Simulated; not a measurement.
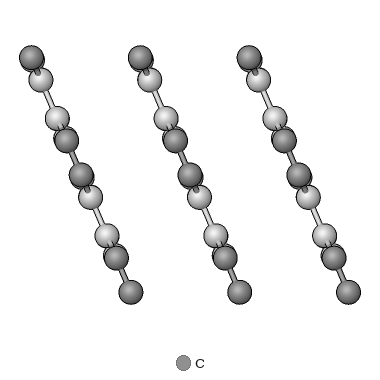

The system is CO on a C(110) slab cut from the R-3m phase, its upper half relaxed before the scan (10 atoms of substrate and one adsorbate in a 1 × 1 cell); the picture shows it without the atoms that are moved over the map. 
- CO (O end down) is moved over the surface cell at a fixed height above a rigid substrate; the origin of the map has the adsorbate above C9; the height is held at 3.30 Å.
- Places are given modulo a cell vector. The map is drawn in real space over the plane of the surface.
- The scan uses a 4 × 4 grid.
- Energies: meV, counted from the lowest grid point.
- With one adsorbate in each 1 × 1 cell, its nearest image is 3.6 Å away, so neighbouring adsorbates interact. At a fixed height the lowest place need not be the adsorption site.
- These are results of an electronic-structure code, DFT PBE+D3(BJ), scalar-relativistic, plane waves, PAW, not measurements. Settings: cutoff 420 eV, k-mesh 8×7×1, gaussian smearing 0.05 eV, no spin polarisation.

Range: position of O11 along the first surface vector from 0.00 to 0.75; position of O11 along the second surface vector from 0.00 to 0.75.

Question: Predict the map.

Answer: The lowest grid point is at (1/4, 3/4) of the cell vectors. The highest grid point, (0/4, 1/4) of the cell vectors, lies 19.6 meV above the lowest.

```csv
"second ↓, first →",0/4,1/4,2/4,3/4
3/4,3.4,0.0,0.3,3.7
2/4,5.1,5.3,0.6,0.4
1/4,19.6,13.3,3.2,9.0
0/4,17.6,7.3,2.9,12.8
```

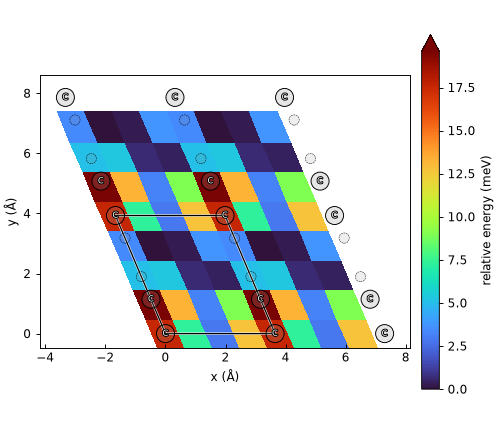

Drawn: one coloured cell a grid point, labelled circles for the atoms of the top layer and small ones for the second layer, the outline of one cell of the 2 × 2 shown, one colour for all values above the top of the scale.

The whole map (16 points run) took 14 min on 1 thread of Arm Neoverse V1 (shared host).

PAW datasets: the set soft_1.
